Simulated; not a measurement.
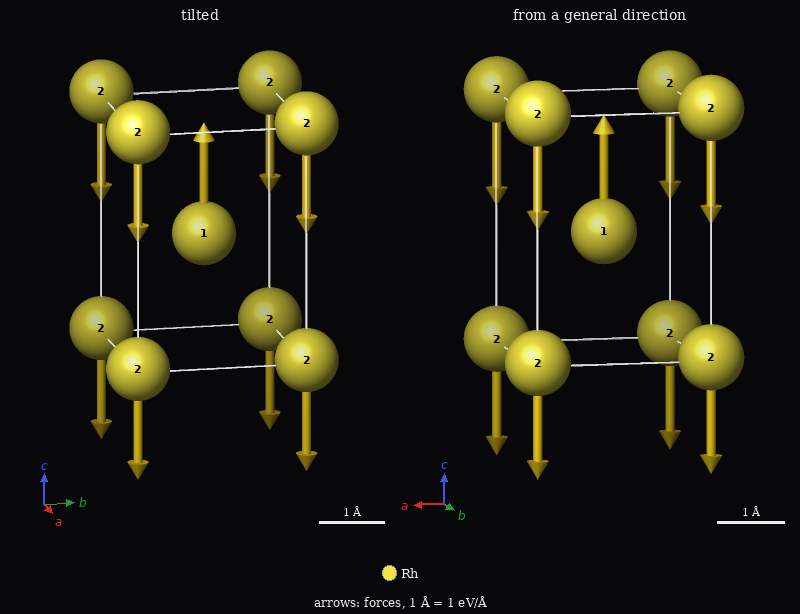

Drawn in the spheres-only manner and seen slightly off an axis and from a general direction. The frame is the simulation cell; atoms at its boundary are shown with their periodic copies. The arrows are the computed forces on the atoms.

System: Rh. Level of theory and settings: DFT PBEsol, scalar-relativistic, plane waves, PAW, wavefunction cutoff 420 eV, k-mesh 22×22×16, Gaussian smearing of 0.15 eV, no spin polarisation.

> Is this an equilibrium geometry?

No. The atoms still feel forces of up to about 1.3 eV/Å, far above a usual threshold of 0.01 to 0.03 eV/Å.

> Name the atom under the greatest force.

Rh1 and Rh2, about 1.3 eV/Å.

Origin of the cell: a structure as deposited in the Crystallography Open Database. The cell was then strained or its atoms displaced on purpose. A calculation with the program used it as input.

The PBEsol single point behind this (2 atoms in its input) needed 8.5 s (wall time) on 2 threads of Arm Neoverse V2, with a peak memory of 0.54 GiB. The host was shared, so the time is rough. The program was a development build.
